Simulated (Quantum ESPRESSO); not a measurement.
**Electronic-structure run, with input and output: Cr (part 2 of 4)**

Cr (2 atoms in the cell); Kohn-Sham DFT of a periodic cell, PBEsol, spin-orbit coupling, PseudoDojo 0.4 FR PBEsol standard (Quantum ESPRESSO 7.5); cutoff 1278.93 eV, 9×9×5 k-mesh, fermi-dirac of 0.05 eV, non-collinear spins. The structure derives from a Materials Project entry.

Geometry of the input (Å; fractional positions):
```
1.1471  -2.4670  0.0000
1.1471  2.4670  0.0000
0.0000  0.0000  4.0643
Cr 0.8705  0.1295  0.7500
Cr 0.1295  0.8705  0.2500
```

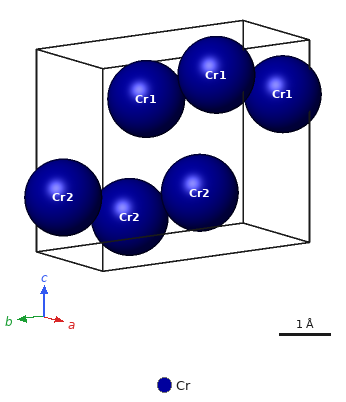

*The structure (spheres-only view of the cell 2 times as large as that of the calculation, set on its symmetry axes, seen at an oblique angle; atoms are numbered from 1 in the order of the input). An atom can appear more than once, as a periodic image.*

## Output, continued
```
     total energy              =    -355.51263589 Ry
     estimated scf accuracy    <       0.00906213 Ry

     total magnetization       =     0.82    -0.00    -0.00 Bohr mag/cell
     absolute magnetization    =     0.84 Bohr mag/cell

     iteration #  5     ecut=    94.00 Ry     beta= 0.30
     Davidson diagonalization with overlap
     ethr =  3.24E-05,  avg # of iterations =  2.4

     total energy              =    -355.51128478 Ry
     estimated scf accuracy    <       0.00276726 Ry

     total magnetization       =     0.79     0.00     0.00 Bohr mag/cell
     absolute magnetization    =     0.80 Bohr mag/cell

     iteration #  6     ecut=    94.00 Ry     beta= 0.30
     Davidson diagonalization with overlap
     ethr =  9.88E-06,  avg # of iterations =  2.6

     total energy              =    -355.51834796 Ry
     estimated scf accuracy    <       0.00084697 Ry

     total magnetization       =     0.11    -0.00    -0.00 Bohr mag/cell
     absolute magnetization    =     0.13 Bohr mag/cell

     iteration #  7     ecut=    94.00 Ry     beta= 0.30
     Davidson diagonalization with overlap
     ethr =  3.02E-06,  avg # of iterations =  1.7

     total energy              =    -355.51871397 Ry
     estimated scf accuracy    <       0.00022856 Ry

     total magnetization       =     0.24     0.00     0.00 Bohr mag/cell
     absolute magnetization    =     0.25 Bohr mag/cell

     iteration #  8     ecut=    94.00 Ry     beta= 0.30
     Davidson diagonalization with overlap
     ethr =  8.16E-07,  avg # of iterations =  2.2

     total energy              =    -355.51897703 Ry
     estimated scf accuracy    <       0.00006826 Ry

     total magnetization       =     0.14    -0.00     0.00 Bohr mag/cell
     absolute magnetization    =     0.15 Bohr mag/cell

     iteration #  9     ecut=    94.00 Ry     beta= 0.30
     Davidson diagonalization with overlap
     ethr =  2.44E-07,  avg # of iterations =  1.1

     total energy              =    -355.51897481 Ry
     estimated scf accuracy    <       0.00005269 Ry

     total magnetization       =     0.11     0.00     0.00 Bohr mag/cell
     absolute magnetization    =     0.11 Bohr mag/cell

     iteration # 10     ecut=    94.00 Ry     beta= 0.30
     Davidson diagonalization with overlap
     ethr =  1.88E-07,  avg # of iterations =  2.0

     total energy              =    -355.51904322 Ry
     estimated scf accuracy    <       0.00000534 Ry

     total magnetization       =     0.05    -0.00    -0.00 Bohr mag/cell
     absolute magnetization    =     0.05 Bohr mag/cell

     iteration # 11     ecut=    94.00 Ry     beta= 0.30
     Davidson diagonalization with overlap
     ethr =  1.91E-08,  avg # of iterations =  2.0

     total energy              =    -355.51904941 Ry
     estimated scf accuracy    <       0.00000324 Ry

     total magnetization       =     0.04    -0.00    -0.00 Bohr mag/cell
     absolute magnetization    =     0.04 Bohr mag/cell

     iteration # 12     ecut=    94.00 Ry     beta= 0.30
     Davidson diagonalization with overlap
     ethr =  1.16E-08,  avg # of iterations =  2.0

     total energy              =    -355.51905657 Ry
     estimated scf accuracy    <       0.00000051 Ry

     total magnetization       =     0.02     0.00     0.00 Bohr mag/cell
     absolute magnetization    =     0.02 Bohr mag/cell

     iteration # 13     ecut=    94.00 Ry     beta= 0.30
     Davidson diagonalization with overlap
     ethr =  1.82E-09,  avg # of iterations =  2.1

     total energy              =    -355.51905842 Ry
     estimated scf accuracy    <       0.00000009 Ry

     total magnetization       =     0.01    -0.00    -0.00 Bohr mag/cell
     absolute magnetization    =     0.01 Bohr mag/cell

     iteration # 14     ecut=    94.00 Ry     beta= 0.30
     Davidson diagonalization with overlap
     ethr =  3.08E-10,  avg # of iterations =  2.0

     total energy              =    -355.51905857 Ry
     estimated scf accuracy    <       0.00000005 Ry

     total magnetization       =     0.00     0.00    -0.00 Bohr mag/cell
     absolute magnetization    =     0.00 Bohr mag/cell

     iteration # 15     ecut=    94.00 Ry     beta= 0.30
     Davidson diagonalization with overlap
     ethr =  1.79E-10,  avg # of iterations =  2.0

     total energy              =    -355.51905870 Ry
     estimated scf accuracy    <          3.1E-09 Ry

     total magnetization       =    -0.00    -0.00     0.00 Bohr mag/cell
     absolute magnetization    =     0.00 Bohr mag/cell

     iteration # 16     ecut=    94.00 Ry     beta= 0.30
     Davidson diagonalization with overlap
     ethr =  1.11E-11,  avg # of iterations =  1.1

     total energy              =    -355.51905870 Ry
     estimated scf accuracy    <          4.1E-10 Ry

     total magnetization       =     0.00     0.00    -0.00 Bohr mag/cell
     absolute magnetization    =     0.00 Bohr mag/cell

     iteration # 17     ecut=    94.00 Ry     beta= 0.30
     Davidson diagonalization with overlap
     ethr =  1.45E-12,  avg # of iterations =  2.0

 ==============================================================================
     atom number    1 relative position :    0.2710  -0.4319   0.7200
     charge :    11.806222  (integrated on a sphere of radius 0.224)
     magnetization :         -0.000012    0.000000   -0.000000
     magnetization/charge:   -0.000001    0.000000   -0.000000
     polar coord.: r, theta, phi [deg] :     0.000012   90.000000  180.000000

 ==============================================================================

 ==============================================================================
     atom number    2 relative position :    0.2710   0.4319   0.2400
     charge :    11.806222  (integrated on a sphere of radius 0.224)
     magnetization :         -0.000012    0.000000    0.000000
     magnetization/charge:   -0.000001    0.000000    0.000000
     polar coord.: r, theta, phi [deg] :     0.000012   90.000000  180.000000

 ==============================================================================

     End of self-consistent calculation

          k = 0.0000 0.0000 0.0000 (  2371 PWs)   bands (ev):

   -51.9519 -51.9519 -51.7345 -51.7345 -24.0771 -24.0771 -23.5153 -23.5153
   -23.0898 -23.0897 -22.5224 -22.5224 -22.4792 -22.4792 -22.3595 -22.3595
    11.6912  11.6912  15.1933  15.1934  17.4354  17.4354  17.6783  17.6783
    18.7332  18.7332  19.7704  19.7704  20.5280  20.5280  20.6294  20.6294
    20.6672  20.6672  21.3197  21.3197  21.4728  21.4728  22.2484  22.2485
    29.4113  29.4114  35.4183  35.4184  40.0668  40.0668  41.9361  41.9361

          k = 0.0000 0.0000 0.2083 (  2378 PWs)   bands (ev):

   -51.9314 -51.9314 -51.7556 -51.7555 -24.0124 -24.0124 -23.5579 -23.5579
   -23.0451 -23.0451 -22.5803 -22.5802 -22.4708 -22.4708 -22.3840 -22.3840
    12.1193  12.1194  15.1630  15.1631  17.4419  17.4419  17.6637  17.6637
    19.0442  19.0442  19.4351  19.4352  19.5894  19.5895  20.4044  20.4044
    20.4501  20.4501  21.5892  21.5892  21.6973  21.6973  21.8600  21.8600
    30.9994  30.9994  36.0364  36.0365  39.8361  39.8362  41.1220  41.1220

          k = 0.0000 0.0000 0.4166 (  2394 PWs)   bands (ev):

   -51.8776 -51.8775 -51.8104 -51.8104 -23.8532 -23.8532 -23.6795 -23.6794
   -22.9184 -22.9183 -22.7386 -22.7385 -22.4510 -22.4510 -22.4215 -22.4215
    13.2715  13.2716  14.6005  14.6005  17.6029  17.6030  17.6526  17.6526
    18.4042  18.4043  18.6879  18.6879  19.9062  19.9063  20.1847  20.1847
    20.2053  20.2053  20.9353  20.9354  21.9007  21.9008  21.9410  21.9410
    34.3116  34.3116  37.2192  37.2193  38.2302  38.2302  39.5029  39.5029

          k = 0.2050 0.0953 0.0000 (  2386 PWs)   bands (ev):

   -51.9213 -51.9212 -51.7130 -51.7130 -24.0648 -24.0647 -23.5621 -23.5621
   -23.0892 -23.0892 -22.5971 -22.5971 -22.5497 -22.5497 -22.4476 -22.4476
    12.1906  12.1906  15.5366  15.5366  17.7424  17.7425  18.1260  18.1260
    18.6226  18.6226  19.1311  19.1311  19.7780  19.7780  20.3255  20.3256
    20.3772  20.3772  20.9476  20.9476  22.0731  22.0731  23.4843  23.4844
    29.4130  29.4130  35.7168  35.7168  40.2099  40.2100  40.8482  40.8482

          k = 0.2050 0.0953 0.2083 (  2380 PWs)   bands (ev):

   -51.9016 -51.9016 -51.7331 -51.7331 -24.0076 -24.0076 -23.6010 -23.6010
   -23.0442 -23.0441 -22.6100 -22.6100 -22.5741 -22.5741 -22.4797 -22.4797
    12.5998  12.5999  15.5254  15.5254  17.7660  17.7660  18.0042  18.0043
    18.6451  18.6451  18.9629  18.9630  19.6281  19.6281  19.9833  19.9833
    20.3530  20.3530  21.2967  21.2968  21.7929  21.7929  22.7227  22.7227
    31.1617  31.1617  36.2767  36.2768  39.6359  39.6360  40.8988  40.8989

          k = 0.2050 0.0953 0.4166 (  2387 PWs)   bands (ev):

   -51.8500 -51.8500 -51.7857 -51.7856 -23.8666 -23.8666 -23.7113 -23.7113
   -22.9187 -22.9187 -22.7455 -22.7455 -22.5608 -22.5608 -22.5236 -22.5236
    13.7015  13.7015  14.9870  14.9871  17.8593  17.8593  17.9091  17.9091
    18.2055  18.2055  18.6769  18.6770  19.7519  19.7519  19.9820  19.9820
    20.1079  20.1079  21.1030  21.1030  21.7278  21.7278  22.0203  22.0204
    34.5811  34.5811  37.3864  37.3864  38.2174  38.2174  39.5179  39.5179

          k = 0.4101 0.1907 0.0000 (  2389 PWs)   bands (ev):

   -51.8422 -51.8422 -51.6590 -51.6590 -24.0562 -24.0562 -23.7193 -23.7193
   -23.0987 -23.0987 -22.8378 -22.8378 -22.7471 -22.7471 -22.5127 -22.5126
    13.5132  13.5133  16.2167  16.2168  17.3694  17.3695  18.1649  18.1649
    18.8060  18.8060  19.3057  19.3057  19.5258  19.5258  20.0332  20.0332
    20.2279  20.2279  20.5476  20.5476  22.0140  22.0140  25.9133  25.9133
    29.4609  29.4609  35.7016  35.7017  36.8155  36.8156  39.8875  39.8884

          k = 0.4101 0.1907 0.2083 (  2383 PWs)   bands (ev):

   -51.8249 -51.8249 -51.6767 -51.6767 -24.0198 -24.0197 -23.7463 -23.7463
   -23.0600 -23.0600 -22.8290 -22.8290 -22.7657 -22.7657 -22.5546 -22.5546
    13.8425  13.8426  16.2023  16.2023  17.3062  17.3062  18.2141  18.2141
    18.7229  18.7229  19.3254  19.3254  19.5509  19.5509  19.7147  19.7147
    20.3395  20.3395  20.8225  20.8225  21.7283  21.7283  24.3433  24.3434
    31.6909  31.6909  36.0682  36.0682  37.2136  37.2137  39.2020  39.2020

          k = 0.4101 0.1907 0.4166 (  2382 PWs)   bands (ev):

   -51.7794 -51.7794 -51.7228 -51.7228 -23.9280 -23.9280 -23.8229 -23.8229
   -22.9663 -22.9663 -22.8605 -22.8605 -22.7510 -22.7510 -22.6526 -22.6526
    14.7035  14.7035  15.6963  15.6963  17.5254  17.5255  18.1002  18.1002
    18.7413  18.7413  19.0923  19.0923  19.4229  19.4229  19.7660  19.7660
    20.4030  20.4030  21.0216  21.0216  21.6223  21.6223  22.5808  22.5808
    35.2421  35.2422  36.9738  36.9739  37.7273  37.7273  38.3696  38.3699

          k = 0.6151 0.2860 0.0000 (  2384 PWs)   bands (ev):

   -51.7489 -51.7488 -51.5992 -51.5992 -24.1113 -24.1112 -23.9715 -23.9715
   -23.1777 -23.1777 -22.9612 -22.9612 -22.9337 -22.9337 -22.5433 -22.5433
    15.0080  15.0080  16.2645  16.2646  16.2795  16.2795  18.3340  18.3340
    18.5885  18.5885  19.3299  19.3299  19.7334  19.7334  20.7314  20.7314
    21.2151  21.2151  21.4950  21.4951  21.8554  21.8554  28.4462  28.4462
    29.4768  29.4768  32.6234  32.6234  34.8076  34.8077  38.1469  38.1470

          k = 0.6151 0.2860 0.2083 (  2386 PWs)   bands (ev):

   -51.7347 -51.7347 -51.6136 -51.6136 -24.1001 -24.1001 -23.9824 -23.9824
   -23.1609 -23.1609 -23.0024 -23.0024 -22.8807 -22.8807 -22.5734 -22.5734
    15.0812  15.0813  16.0875  16.0875  16.6860  16.6860  17.9785  17.9785
    18.8111  18.8112  19.2631  19.2631  20.2511  20.2511  20.6851  20.6852
    21.1020  21.1020  21.3598  21.3599  21.7708  21.7708  25.8911  25.8911
    32.2324  32.2324  32.9603  32.9603  35.2557  35.2557  37.0579  37.0580

          k = 0.6151 0.2860 0.4166 (  2378 PWs)   bands (ev):

   -51.6975 -51.6974 -51.6512 -51.6512 -24.0652 -24.0652 -24.0174 -24.0174
   -23.1202 -23.1202 -23.0613 -23.0613 -22.7783 -22.7783 -22.6595 -22.6595
    15.3575  15.3575  15.7902  15.7902  17.1904  17.1904  17.6467  17.6467
    19.2028  19.2028  19.6132  19.6132  20.1158  20.1158  20.5753  20.5753
    20.9984  20.9985  21.2966  21.2966  22.0744  22.0745  23.5634  23.5635
    33.5737  33.5737  34.3936  34.3936  35.7743  35.7743  37.0348  37.0349

          k = 0.8202 0.3813 0.0000 (  2384 PWs)   bands (ev):

   -51.6850 -51.6850 -51.5621 -51.5621 -24.1981 -24.1981 -24.1720 -24.1720
   -23.2421 -23.2421 -23.0390 -23.0390 -22.9412 -22.9412 -22.5675 -22.5675
    15.6554  15.6554  15.7082  15.7083  15.8820  15.8820  18.2849  18.2849
    19.0695  19.0695  19.6399  19.6399  19.7868  19.7868  21.3754  21.3754
    21.7282  21.7282  21.8497  21.8497  23.5637  23.5637  27.8296  27.8296
    30.6448  30.6449  31.5427  31.5427  33.7519  33.7520  35.8711  35.8711

          k = 0.8202 0.3813 0.2083 (  2382 PWs)   bands (ev):

   -51.6733 -51.6733 -51.5739 -51.5739 -24.2074 -24.2074 -24.1673 -24.1673
   -23.2313 -23.2313 -23.0939 -23.0939 -22.8718 -22.8717 -22.5882 -22.5882
    15.2204  15.2205  15.8138  15.8138  16.5783  16.5783  17.8822  17.8822
    18.7323  18.7323  19.5292  19.5292  20.8819  20.8820  21.4741  21.4741
    21.5511  21.5511  21.9667  21.9667  23.1186  23.1186  26.7915  26.7915
    30.4572  30.4573  31.8559  31.8559  33.8652  33.8652  36.4276  36.4276

          k = 0.8202 0.3813 0.4166 (  2385 PWs)   bands (ev):

   -51.6427 -51.6427 -51.6047 -51.6047 -24.2027 -24.2027 -24.1801 -24.1801
   -23.2039 -23.2039 -23.1592 -23.1592 -22.7593 -22.7593 -22.6544 -22.6544
    15.2542  15.2543  15.6177  15.6177  17.1453  17.1453  17.2940  17.2940
    19.4716  19.4717  19.5511  19.5512  20.9889  20.9890  21.0333  21.0333
    21.8354  21.8354  22.1414  22.1414  23.1862  23.1862  24.9793  24.9793
    30.7125  30.7125  31.3256  31.3256  34.6701  34.6702  36.2527  36.2528

          k = 0.4101 0.0000 0.0000 (  2379 PWs)   bands (ev):

   -51.8528 -51.8528 -51.6589 -51.6589 -24.0639 -24.0639 -23.6959 -23.6959
   -23.1001 -23.1001 -22.8215 -22.8215 -22.7223 -22.7223 -22.4909 -22.4909
    13.2310  13.2310  16.1662  16.1663  17.5015  17.5016  18.4981  18.4981
    18.8687  18.8687  19.1097  19.1098  19.6573  19.6573  19.7528  19.7528
    19.9995  19.9995  20.2451  20.2451  22.3298  22.3298  25.2810  25.2810
    29.4863  29.4864  38.0401  38.0402  38.0719  38.0720  38.4712  38.4712

          k = 0.4101 0.0000 0.2083 (  2381 PWs)   bands (ev):

   -51.8345 -51.8345 -51.6777 -51.6776 -24.0206 -24.0206 -23.7230 -23.7230
   -23.0592 -23.0592 -22.8149 -22.8149 -22.7378 -22.7378 -22.5441 -22.5441
    13.5823  13.5823  16.1175  16.1176  17.4907  17.4907  18.5722  18.5723
    18.6669  18.6670  19.1590  19.1590  19.5452  19.5452  19.7470  19.7470
    19.8386  19.8386  20.7077  20.7078  21.9688  21.9688  23.8373  23.8373
    31.6216  31.6216  38.1003  38.1003  38.2813  38.2813  39.1253  39.1253

          k = 0.4101 0.0000 0.4166 (  2373 PWs)   bands (ev):

   -51.7864 -51.7864 -51.7265 -51.7265 -23.9153 -23.9153 -23.8014 -23.8014
   -22.9572 -22.9571 -22.8199 -22.8199 -22.7597 -22.7597 -22.6538 -22.6538
    14.4991  14.4992  15.5527  15.5528  17.7595  17.7595  18.4426  18.4426
    18.8745  18.8745  18.9117  18.9117  19.3283  19.3283  19.4469  19.4470
    20.1958  20.1959  21.0778  21.0778  21.4622  21.4622  22.2970  22.2970
    35.2457  35.2458  38.0606  38.0607  38.8834  38.8834  39.4074  39.4074

          k = 0.6151 0.0953 0.0000 (  2389 PWs)   bands (ev):

   -51.7632 -51.7632 -51.5979 -51.5979 -24.1159 -24.1159 -23.9436 -23.9436
   -23.1980 -23.1980 -22.9379 -22.9379 -22.8986 -22.8986 -22.5116 -22.5116
    14.8270  14.8271  16.4087  16.4087  16.7293  16.7293  17.7458  17.7458
    18.5988  18.5989  18.9477  18.9478  19.4113  19.4113  20.5090  20.5091
    21.1573  21.1573  21.3611  21.3612  22.1552  22.1552  27.7328  27.7328
    29.6721  29.6722  33.9299  33.9299  35.3344  35.3344  39.3579  39.3579

          k = 0.6151 0.0953 0.2083 (  2385 PWs)   bands (ev):

   -51.7476 -51.7476 -51.6138 -51.6138 -24.0970 -24.0970 -23.9564 -23.9564
   -23.1703 -23.1703 -22.9698 -22.9698 -22.8624 -22.8624 -22.5523 -22.5522
    15.0010  15.0011  16.2259  16.2259  16.9647  16.9648  17.6973  17.6974
    18.6067  18.6067  19.1553  19.1553  19.5693  19.5693  20.5246  20.5246
    21.0169  21.0170  21.2752  21.2752  22.0704  22.0704  25.4207  25.4207
    32.4203  32.4204  34.2094  34.2094  35.6327  35.6328  38.1587  38.1587

          k = 0.6151 0.0953 0.4166 (  2373 PWs)   bands (ev):
```

Time and hardware: the PBEsol band structure with spin-orbit coupling behind this (2 atoms in its input) needed 5.1 min (wall time) on 2 MPI ranks of Arm Neoverse V1. The host was shared with other jobs, which can slow a run.
